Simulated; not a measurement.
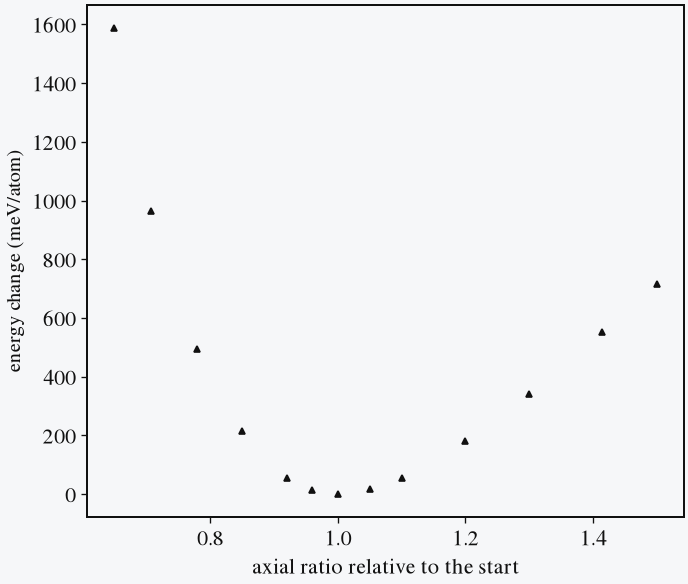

The picture above shows the energy change against relative axial ratio for SnSe, space group Fm-3m (No. 225).

Starting cell:
```
CELL_PARAMETERS angstrom
0.00000 3.01000 3.01000
3.01000 0.00000 3.01000
3.01000 3.01000 0.00000
ATOMIC_POSITIONS crystal
Sn 0.00000 0.00000 0.00000
Se 0.50000 0.50000 0.50000
```

Calculation: deformation of a crystal at fixed volume, lengths along the axis scaled against those across it, fractional coordinates fixed, by plane-wave density functional theory with PAW datasets, free energies less that of the undisturbed cell, pressure positive in compression; scalar-relativistic. Level: PBE with D3(BJ), no spin polarisation.

wave cutoff 420 eV; k mesh 12×12×12; occupations Gaussian; smearing width 0.05 eV; k shift (0, 0, 0) (mesh steps); start as given; path tetragonal; axis direction (0, 0, 1) (Cartesian unit vector).

From this curve and the settings, what does the calculation give for the pressure and gap on the k mesh at the same points?

The pressure goes from 24.6 GPa at relative axial ratio 0.650 to 13.0 GPa at 1.500, not monotonically, with a low of −1.1 GPa at 1.000, and changes sign near 0.92 and 1.09. The gap on the k mesh is closed at 9 of the 13 points and is largest, 0.389 eV, at 1.000.

```csv
axial ratio relative to the start,pressure (GPa),gap on the k mesh (eV)
0.650,24.6,0.000
0.707,16.8,0.000
0.780,6.7,0.000
0.850,2.4,0.000
0.920,0.0,0.122
0.960,-0.8,0.314
1.000,-1.1,0.389
1.050,-0.7,0.224
1.100,0.1,0.000
1.200,2.8,0.000
1.300,6.3,0.000
1.414,10.4,0.000
1.500,13.0,0.000
```

Limits of the calculation: gap closes along the scan on a mesh chosen for the insulator; reference crystal is not relaxed.

Timing: 12 of the runs behind this (PBE+D3(BJ) single point; inputs of 2 atoms) took 2.8 to 7.2 s of wall time each (median 6.3 s), on one thread (processor not recorded). The program was a development build.
